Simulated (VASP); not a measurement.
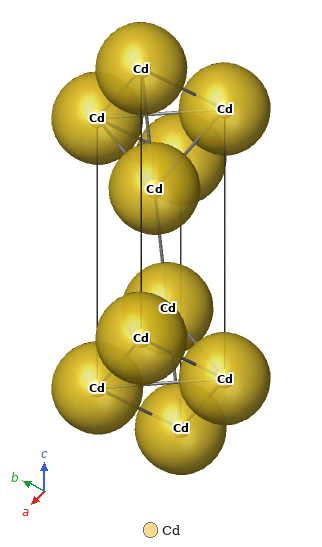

Cd. Isosurface of the valence charge density (pseudo) at 0.3 e/Å³ (yellow), seen at an oblique angle. Sticks mark near contacts.

Space group R-3m; a structure from a database of computed crystals, not necessarily the ambient phase; computed pressure about 2 GPa in this cell.

All numbers below come from VASP, Kohn-Sham DFT of a periodic cell, PBE, VASP PAW PBE potentials, recommended, release 54.

Question: Which contacts does the surface bridge?

Answer: At this value the density breaks into separate islands; it holds about 80 % of the electrons treated as valence. It bridges none of the near contacts. It is pinched off along the shortest Cd–Cd (3.07 Å) and Cd–Cd (3.22 Å) contacts. On the grid the lowest density along these lines, outside the cores, is 0.17 e/Å³ (Cd–Cd, 3.07 Å) and 0.13 e/Å³ (Cd–Cd, 3.22 Å).

Time and hardware: the PBE single point behind this took 14 s (wall time) on one MPI rank of Intel Xeon Platinum 8488C (Sapphire Rapids). Launch command: `mpirun -np 1 vasp_std > vasp.out`. The host was shared with other jobs.
